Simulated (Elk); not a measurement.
**Single-point calculation of TbSb (part 1 of 2)**

System: TbSb (Fm-3m, 2 atoms in the cell).
Method: DFT, PBE, all-electron APW+lo, Dirac cores, scalar-relativistic bands with second-variational spin-orbit coupling (Elk 11.2.3 (patched build)).

The structure derives from an entry of the Crystallography Open Database. The run did not end well. It belongs to a series of runs on one base structure; here: spin-orbit coupling on.

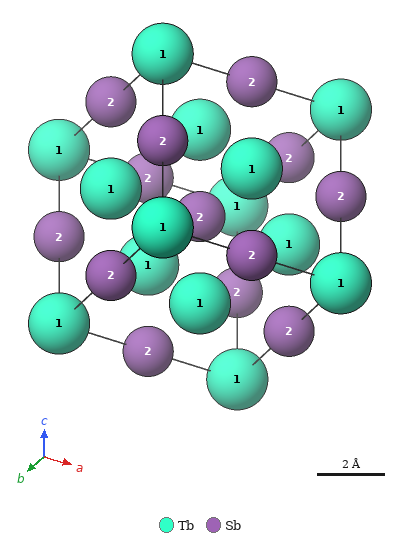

Figure 1. The structure (spheres-only view of the cell 4 times as large as that of the calculation, set on its symmetry axes, seen at an oblique angle; atoms are numbered from 1 in the order of the input).

**The input (elk.in)**
```
tasks
  0
  110
  115
  15
  21

xctype
  20

rgkmax
  8.0

gmaxvr
  16.0

lmaxapw
  10

lmaxo
  7

lmaxi
  3

nrmtscf
  2.0

nempty
  10

epspot
  1e-06

epsengy
  1e-05

maxscl
  120

hmaxvr
  6.0

lradstp
  4

swidth
  0.002

reducebf
  0.5

spinpol
  .true.

cmagz
  .true.

tforce
  .true.

spinorb
  .true.

sppath
  './'

avec
  0.00000000000 5.84019858816 5.84019858816
  5.84019858816 0.00000000000 5.84019858816
  5.84019858816 5.84019858816 0.00000000000

atoms
  2
  'Tb.in'
  1
  0.000000000000 0.000000000000 0.000000000000   0.000 0.000 -0.500
  'Sb.in'
  1
  0.500000000000 0.500000000000 0.500000000000   0.000 0.000 0.000

ngridk
  9 9 9

plot1d
  8 30
  0.0000000000 0.0000000000 0.0000000000
  0.5000000000 -0.0000000000 0.5000000000
  0.6250000000 0.2500000000 0.6250000000
  0.3750000000 0.3750000000 0.7500000000
  0.0000000000 0.0000000000 0.0000000000
  0.5000000000 0.5000000000 0.5000000000
  0.5000000000 0.2500000000 0.7500000000
  0.5000000000 -0.0000000000 0.5000000000
```

**Species file Tb.in**
```
 'Tb'                                       : spsymb
 'terbium'                                  : spname
  -65.0000                                  : spzn
   289703.1725                              : spmass
  0.248069E-06    2.7900    54.8918    700    : rminsp, rmt, rmaxsp, nrmt
  20                                        : nstsp
   1   0   1   2.00000  T                   : nsp, lsp, ksp, occsp, spcore
   2   0   1   2.00000  T
   2   1   1   2.00000  T
   2   1   2   4.00000  T
   3   0   1   2.00000  T
   3   1   1   2.00000  T
   3   1   2   4.00000  T
   3   2   2   4.00000  T
   3   2   3   6.00000  T
   4   0   1   2.00000  T
   4   1   1   2.00000  T
   4   1   2   4.00000  T
   4   2   2   4.00000  T
   4   2   3   6.00000  T
   4   3   3   5.00000  F
   4   3   4   4.00000  F
   5   0   1   2.00000  F
   5   1   1   2.00000  F
   5   1   2   4.00000  F
   6   0   1   2.00000  F
   1                                        : apword
    0.1500   0  F                           : apwe0, apwdm, apwve
   0                                        : nlx
   7                                        : nlorb
   0   2                                    : lorbl, lorbord
    0.1500   0  F                           : lorbe0, lorbdm, lorbve
    0.1500   1  F
   1   2                                    : lorbl, lorbord
    0.1500   0  F                           : lorbe0, lorbdm, lorbve
    0.1500   1  F
   2   2                                    : lorbl, lorbord
    0.1500   0  F                           : lorbe0, lorbdm, lorbve
    0.1500   1  F
   3   2                                    : lorbl, lorbord
    0.1500   0  F                           : lorbe0, lorbdm, lorbve
    0.1500   1  F
   3   2                                    : lorbl, lorbord
    0.1500   0  F                           : lorbe0, lorbdm, lorbve
   -0.1036   0  T
   0   2                                    : lorbl, lorbord
    0.1500   0  F                           : lorbe0, lorbdm, lorbve
   -1.7464   0  T
   1   2                                    : lorbl, lorbord
    0.1500   0  F                           : lorbe0, lorbdm, lorbve
   -0.8687   0  T
```

**Species file Sb.in**
```
 'Sb'                                       : spsymb
 'antimony'                                 : spname
  -51.0000                                  : spzn
   221954.9021                              : spmass
  0.280056E-06    2.6000    44.3358    600    : rminsp, rmt, rmaxsp, nrmt
  17                                        : nstsp
   1   0   1   2.00000  T                   : nsp, lsp, ksp, occsp, spcore
   2   0   1   2.00000  T
   2   1   1   2.00000  T
   2   1   2   4.00000  T
   3   0   1   2.00000  T
   3   1   1   2.00000  T
   3   1   2   4.00000  T
   3   2   2   4.00000  T
   3   2   3   6.00000  T
   4   0   1   2.00000  T
   4   1   1   2.00000  T
   4   1   2   4.00000  T
   4   2   2   4.00000  F
   4   2   3   6.00000  F
   5   0   1   2.00000  F
   5   1   1   1.00000  F
   5   1   2   2.00000  F
   1                                        : apword
    0.1500   0  F                           : apwe0, apwdm, apwve
   0                                        : nlx
   5                                        : nlorb
   0   2                                    : lorbl, lorbord
    0.1500   0  F                           : lorbe0, lorbdm, lorbve
    0.1500   1  F
   1   2                                    : lorbl, lorbord
    0.1500   0  F                           : lorbe0, lorbdm, lorbve
    0.1500   1  F
   2   2                                    : lorbl, lorbord
    0.1500   0  F                           : lorbe0, lorbdm, lorbve
    0.1500   1  F
   2   2                                    : lorbl, lorbord
    0.1500   0  F                           : lorbe0, lorbdm, lorbve
   -1.2137   0  T
   0   2                                    : lorbl, lorbord
    0.1500   0  F                           : lorbe0, lorbdm, lorbve
   -0.4804   0  T
```

Run on 1 CPU thread, shared host.

Run as:
```bash
OMP_NUM_THREADS=1 elk
```

**Standard output**
```
┌─────────────────────────────────┐
│ Elk code version 11.2.3 started │
└─────────────────────────────────┘

┌──────────────────┐
│ Current task : 0 │
└──────────────────┘

Warning(chksvso): spin-orbit splittings by the second variation are low, by 9 per cent in xenon's
 p shell and 22 in radon's: local-orbitals by j (lorbdm 7 and 8, zora) mend levels alone

Warning(init1): few empty states an atom for a second variation :    10.00000000
 they are its basis, with spin, DFT+U, afieldc (12 by default), in Hartree-Fock and RDMFT; 30 and more for pressures

Warning(gndstate): failed to reach self-consistency after 120 loops

Warning(gndstate): core states of species 2 leak from the muffin-tin :   0.8002765656E-03

Warning(gndstate): forces or DFT+U at lmaxo under 8 : 7
 silicon's forces are 2 per cent off at 6: type lmaxo 8 and lmaxapw 10

Warning(gndstate): forces can be off the total's slope: 2 to 8 per cent in diamond at rgkmax 7
 and under, 4e-4 Ha/bohr in iron by PBE: check them with a larger rgkmax

┌────────────────────┐
│ Current task : 110 │
└────────────────────┘

Warning(chksvso): spin-orbit splittings by the second variation are low, by 9 per cent in xenon's
 p shell and 22 in radon's: local-orbitals by j (lorbdm 7 and 8, zora) mend levels alone

Warning(init1): few empty states an atom for a second variation :    10.00000000
 they are its basis, with spin, DFT+U, afieldc (12 by default), in Hartree-Fock and RDMFT; 30 and more for pressures

Info(mossbauer):
 Mossbauer parameters written to MOSSBAUER.OUT

┌────────────────────┐
│ Current task : 115 │
└────────────────────┘

Warning(chksvso): spin-orbit splittings by the second variation are low, by 9 per cent in xenon's
 p shell and 22 in radon's: local-orbitals by j (lorbdm 7 and 8, zora) mend levels alone

Info(writeefg): electric field gradient written to EFG.OUT

┌───────────────────┐
│ Current task : 15 │
└───────────────────┘

Warning(chksvso): spin-orbit splittings by the second variation are low, by 9 per cent in xenon's
 p shell and 22 in radon's: local-orbitals by j (lorbdm 7 and 8, zora) mend levels alone

Warning(init1): few empty states an atom for a second variation :    10.00000000
 they are its basis, with spin, DFT+U, afieldc (12 by default), in Hartree-Fock and RDMFT; 30 and more for pressures

Info(writelsj):
 muffin-tin L, S and J expectation values written to LSJ.OUT

┌───────────────────┐
│ Current task : 21 │
└───────────────────┘

Warning(chksvso): spin-orbit splittings by the second variation are low, by 9 per cent in xenon's
 p shell and 22 in radon's: local-orbitals by j (lorbdm 7 and 8, zora) mend levels alone

Warning(init1): few empty states an atom for a second variation :    10.00000000
 they are its basis, with spin, DFT+U, afieldc (12 by default), in Hartree-Fock and RDMFT; 30 and more for pressures

Info(bandstr):
 Band structure plot written to BAND_Sss_Aaaaa.OUT
 for all species and atoms

 Columns in the file are :
  distance, eigenvalue, total atomic character, l character (l = 0...3)

 Fermi energy is at zero in plot

 Vertex location lines written to BANDLINES.OUT

┌──────────────────┐
│ Elk code stopped │
└──────────────────┘
```

**INFO.OUT (set-up, first and last loops)**
```
┌─────────────────────────┐
│ Elk code version 11.2.3 │
└─────────────────────────┘

All units are atomic (Hartree, Bohr, etc.)

┌─────────────────────────────────────────────────┐
│ Ground-state run starting from atomic densities │
└─────────────────────────────────────────────────┘

Lattice vectors :
   0.000000000       5.840198588       5.840198588
   5.840198588       0.000000000       5.840198588
   5.840198588       5.840198588       0.000000000

Reciprocal lattice vectors :
 -0.5379256555      0.5379256555      0.5379256555
  0.5379256555     -0.5379256555      0.5379256555
  0.5379256555      0.5379256555     -0.5379256555

Unit cell volume      :    398.3940472
Brillouin zone volume :   0.6226253007

Muffin-tin inner radius fraction :   0.1000000000E-01

Nuclei treated as point charges

Species : 1 (Tb)
 parameters loaded from : Tb.in
 name : terbium
 nuclear charge    :   -65.00000000
 electronic charge :    65.00000000
 atomic mass :    289703.1725
 muffin-tin radius :    2.790000000
 number of radial points in muffin-tin :   1397
 inner part over the whole radius :   0.9970626757E-02
 number on inner part of muffin-tin    :   1017
 approximate nuclear radius :   0.9652345198E-04
 number of mesh points to nuclear radius :    550
 atomic positions (lattice), magnetic fields (Cartesian) :
  1 :   0.00000000  0.00000000  0.00000000    0.00000000  0.00000000 -0.50000000

Species : 2 (Sb)
 parameters loaded from : Sb.in
 name : antimony
 nuclear charge    :   -51.00000000
 electronic charge :    51.00000000
 atomic mass :    221954.9021
 muffin-tin radius :    2.600000000
 number of radial points in muffin-tin :   1197
 inner part over the whole radius :   0.9599552663E-02
 number on inner part of muffin-tin    :    865
 approximate nuclear radius :   0.8886795689E-04
 number of mesh points to nuclear radius :    462
 atomic positions (lattice), magnetic fields (Cartesian) :
  1 :   0.50000000  0.50000000  0.50000000    0.00000000  0.00000000  0.00000000

Total number of atoms per unit cell :    2
Total muffin-tin volume :    164.5928102
 ratio of muffin-tin to unit cell volume :   0.4131407367

Spin treatment :
 spin-polarised
 spin-orbit coupling
 global magnetic field (Cartesian) :    0.000000000       0.000000000       0.000000000
 collinear magnetisation in z-direction

Number of Bravais lattice symmetries :   48
Number of crystal symmetries         :    8
Crystal has inversion symmetry
Real symmetric eigensolver will be used

k-point grid :      9     9     9
k-point offset :    0.000000000       0.000000000       0.000000000
k-point set is reduced with full crystal symmetry group
Total number of k-points :      105

Muffin-tin radius times maximum |G+k| :    8.000000000
 using average radius
Maximum |G+k| for APW functions       :    2.968460111
Maximum (1/2)|G+k|²                   :    4.405877716
Maximum |G| for potential and density :    16.00000000
Constant for pseudocharge density :   11
 order of it for each species :   18  18
 order of it for pair densities of each species (exact exchange by exxq0 0: 19) :   14  12
Radial integration step length :    4

G-vector grid sizes :     45    45    45
Number of G-vectors :    27581

Maximum angular momentum used for
 APW functions            :   10
 outer part of muffin-tin :    7
 inner part of muffin-tin :    3

Total nuclear charge    :   -116.0000000
Total core charge       :    82.00000000
Total valence charge    :    34.00000000
Total excess charge     :    0.000000000
Total electronic charge :    116.0000000

Effective Wigner radius, rₛ :   0.9359559597

Number of empty states         :     20
Total number of valence states :     76
Total number of core states    :     82

Third-order local-orbitals added for an l without core states : T
Total number of local-orbitals :     49

Exchange-correlation functional :     20     0     0
 Perdew-Burke-Ernzerhof, Phys. Rev. Lett. 77, 3865 (1996)
 gradient requirement :    1
 generalised gradient approximation (GGA)

Smearing type :    3
 Fermi-Dirac
Smearing width :   0.2000000000E-02
Effective electronic temperature (K) :    631.5500496

Mixing type :    3
 Broyden mixing, J. Phys. A: Math. Gen. 17, L317 (1984)

Kohn-Sham potential initialised from atomic data

┌──────────────────────────────┐
│ Self-consistent loop started │
└──────────────────────────────┘

┌─────────────────┐
│ Loop number : 1 │
└─────────────────┘

Energies :
 Fermi                       :     0.21136830737401
 sum of occupied eigenvalues :     -11135.593925029
 electron kinetic            :      19619.543362836
 core electron kinetic       :      19265.342380599
 Coulomb                     :     -37395.488116771
 Coulomb potential           :     -30290.016628867
 nuclear-nuclear             :     -1648.9677946285
 electron-nuclear            :     -41234.413256695
 Hartree                     :      5487.8929345519
 Madelung                    :     -22250.479802338
 xc potential                :     -464.55949594532
 xc effective B-field        :    -0.61901713677627
 external B-field            :      0.0000000000000
 exchange                    :     -419.15154181804
 correlation                 :     -6.4614657103376
 electron entropic           :    -0.31567131765312E-03
 total energy                :     -18201.558077135
 (external B-field energy excluded from total)

Density of states at Fermi energy :    23.76270257
 (states/Hartree/unit cell)

Estimated indirect band gap :   0.3679093249E-03
 from k-point 58 to k-point 41
Estimated direct band gap   :   0.3113340451E-02
 at k-point 58

Charges :
 core                        :    82.00000000
 valence                     :    34.00000000
 interstitial                :    4.542639004
 muffin-tins (core leakage)
  species : 1 (Tb)
   atom 1                    :    61.77450309     (  0.8998378831E-05)
  species : 2 (Sb)
   atom 1                    :    49.68285791     (  0.8136174820E-03)
 total in muffin-tins        :    111.4573610
 total calculated charge     :    115.9986434
 total charge                :    116.0000000
 error                       :   0.1356598523E-02

Moments :
 interstitial                :   0.1739379816
 muffin-tins
  species : 1 (Tb)
   atom 1                    :    6.857289416
  species : 2 (Sb)
   atom 1                    :  -0.3060833212E-01
 total in muffin-tins        :    6.826681083
 total moment                :    7.000619065

┌─────────────────┐
│ Loop number : 2 │
└─────────────────┘

Energies :
 Fermi                       :     0.21067604650225
 sum of occupied eigenvalues :     -11136.396186725
 electron kinetic            :      19619.717893849
 core electron kinetic       :      19264.197875880
 Coulomb                     :     -37397.382274501
 Coulomb potential           :     -30288.109861840
 nuclear-nuclear             :     -1648.9677946285
 electron-nuclear            :     -41240.099793765
 Hartree                     :      5491.6853138924
 Madelung                    :     -22253.327343581
 xc potential                :     -467.43913556333
 xc effective B-field        :    -0.62717515274720
 external B-field            :      0.0000000000000
 exchange                    :     -419.26452068489
 correlation                 :     -6.4623484213944
 electron entropic           :    -0.29915843260550E-03
 total energy                :     -18203.391548917
 (external B-field energy excluded from total)

Density of states at Fermi energy :    22.21741676
 (states/Hartree/unit cell)

Estimated indirect band gap :   0.1471807313E-02
 from k-point 50 to k-point 89
Estimated direct band gap   :   0.4227642665E-02
 at k-point 50
```

The Elk run behind this (2 atoms in its input) lasted 63 min of wall time on one thread (processor not recorded).
